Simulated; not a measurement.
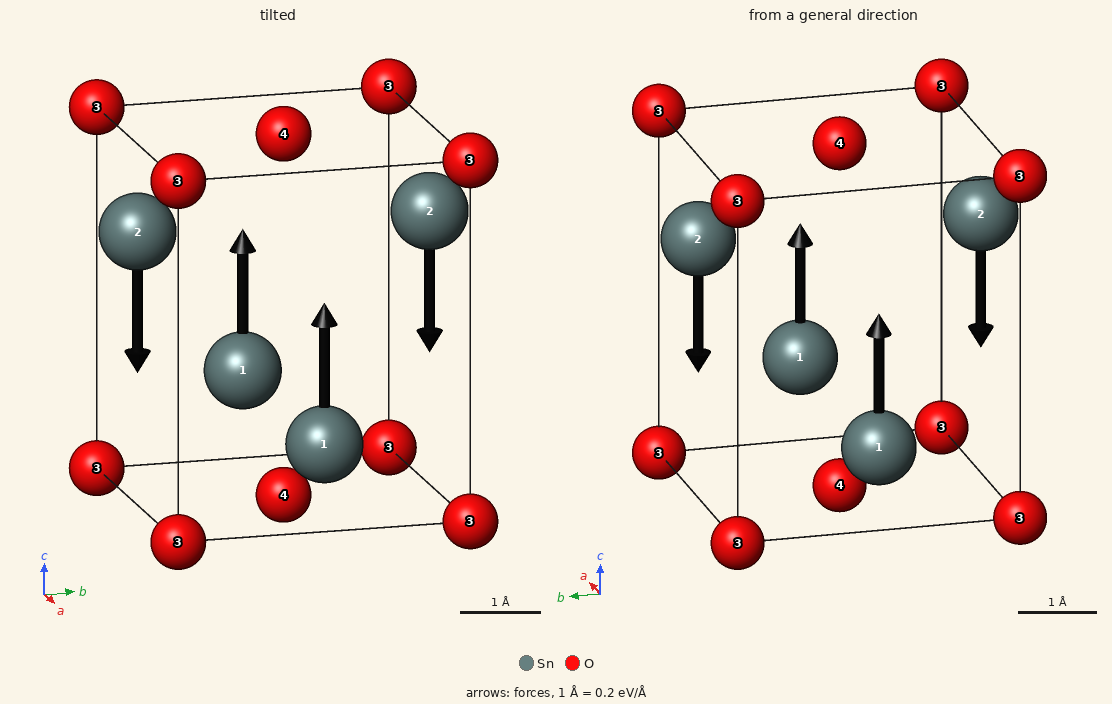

Spheres-only model, viewed slightly off an axis and from a general direction. Atoms at the boundary of the simulation cell (the box) are drawn once for each face, edge or corner they touch. The arrows are the computed forces on the atoms.

System: SnO. Level of theory and settings: DFT PBEsol, scalar-relativistic, plane waves, PAW, wavefunction cutoff 420 eV, k-point mesh 12×12×10, Gaussian smearing of 0.15 eV, no spin polarisation.

Is the structure at rest?

Answer. No. The atoms still feel forces of up to about 0.28 eV/Å, far above a usual threshold of 0.01 to 0.03 eV/Å.

Which atom carries the strongest force?

Answer. Sn1 and Sn2, about 0.28 eV/Å.

Provenance: a structure as deposited in the Crystallography Open Database. The cell was then strained or its atoms displaced on purpose. It was run through an electronic-structure code as a DFT input.

Cost: the PBEsol single point behind this (4 atoms in its input) took 3.5 s on 2 threads of Intel Xeon 6975P-C (Granite Rapids), with a peak memory of 0.5 GiB. The host was shared with other jobs. The program was a development build.
